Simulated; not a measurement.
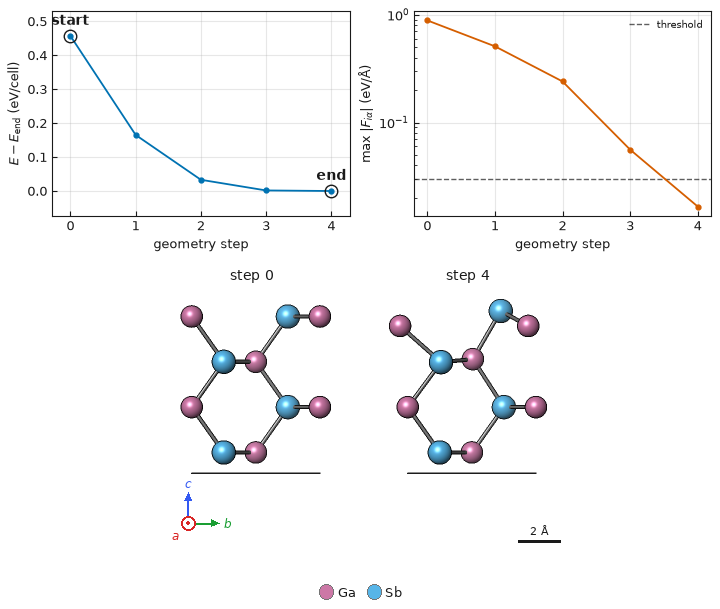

First and last geometry of a constrained relaxation of a slab of composition GaSb (cut from the F-43m phase), with the history of the run. The picture is a ball-and-stick view of the 2 × 1 repeat of the cell, outlined in the plane, without the vacuum, seen along the a axis.

Case: clean slab, lower half held. The slab is the (1 1 0) face of GaSb. 4 atoms are held fixed.

The calculation used DFT PBEsol, scalar-relativistic, plane waves, PAW. Settings: plane-wave cutoff 420 eV; k-point mesh 7 × 5 × 1; occupations gaussian; smearing width 0.1 eV; no spin polarisation; dipole correction; atoms relaxed in a fixed cell; force threshold 0.03 eV/Å; at most 70 steps.

Q: Read the history and describe the run.

A: It converged. The atom that moves furthest is a Ga atom (0.58 Å at 39° to the normal (−c side)). By element the largest moves are Ga 0.58 Å, Sb 0.30 Å. The cell doesn't change. Among the contacts that change: Ga–Sb 2.646 → 2.723 Å, Ga–Sb 2.646 → 2.606 Å, Ga–Sb 2.646 → 2.667 Å. Bond angles that change, for instance: Ga–Sb–Ga 109.5° → 90.8°, Ga–Sb–Ga 109.5° → 95.0°, Sb–Ga–Sb 109.5° → 123.7°. After 4 geometry steps the energy has fallen by 0.457 eV per cell of the calculation. The largest force component left free by the constraints goes from 0.89 to 0.017 eV/Å.

Time and hardware: a run of the PBEsol relaxation behind this (8 atoms in its input) took 36 s (wall time) on 4 threads of Intel Xeon 6975P-C (Granite Rapids), with a peak memory of 1.5 GiB. The command was `dft run input.yaml --threads 4 --pin off --max-ram 10240MiB --backend cpu --events-out ev --progress --plain --runs-dir out`. The host was shared, so the time is rough. The program was a development build.
